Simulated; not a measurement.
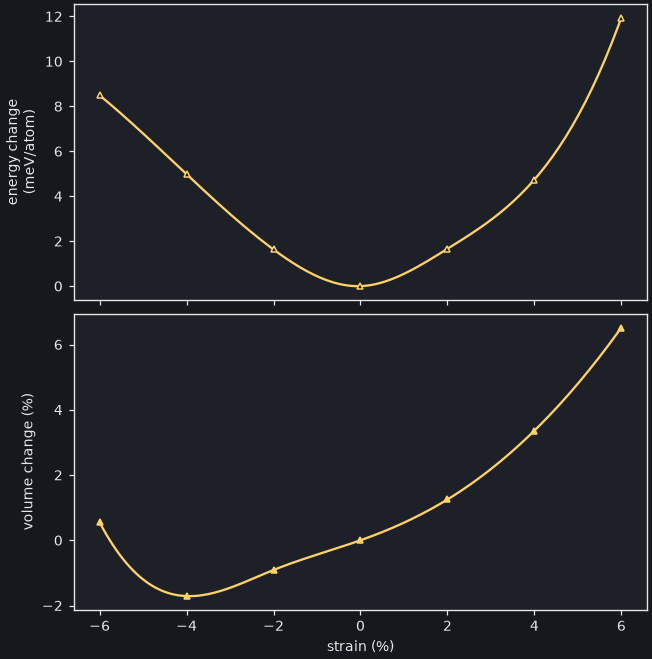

The plot gives the computed energy change and volume change against strain for LiMg, space group Pm-3m (No. 221).

Cell as given: a = 3.431 Å, b = 3.431 Å, c = 3.431 Å, α = 90.00°, β = 90.00°, γ = 90.00°; 2 atoms.

Computed with an electronic-structure code: energy, stress and cell of a relaxed crystal along a series of strains, atoms and what the cell freedom names relaxed within the symmetry; plane waves with PAW datasets, Γ-centred k mesh; energies extrapolated to zero smearing. Level: PBE, no spin polarisation.

- wave cutoff: 420 eV
- k mesh: 12×12×12
- occupations: Gaussian
- smearing width: 0.1 eV
- strain kind: biaxial in the ab plane
- cell freedom: length and tilt of c free

Q: Is the given structure stable along this path?

A: Yes: the energy rises on both sides of the starting structure, which is therefore a minimum along this path.

Q: How does the volume change vary with strain?

A: It goes from 0.55 % at strain −6 % to 6.52 % at 6 %, not monotonically, with a low of −1.71 % at −4 %.

Caveats: stress is not monotonic along the series.

The computed values:

| strain (%) | energy change (meV/atom) | volume change (%) |
| --- | --- | --- |
| −6 | 8.49 | 0.55 |
| −4 | 4.98 | −1.71 |
| −2 | 1.63 | −0.91 |
| 0 | 0.00 | 0.00 |
| 2 | 1.66 | 1.25 |
| 4 | 4.74 | 3.36 |
| 6 | 11.95 | 6.52 |

Wall-clock times with 2 atoms in the input: PBE single point, 1.1 s; PBE cell relaxation (6 runs), 10 to 17 s each. They ran on one thread (processor not recorded). This isn't a like-for-like benchmark. The program was a development build.
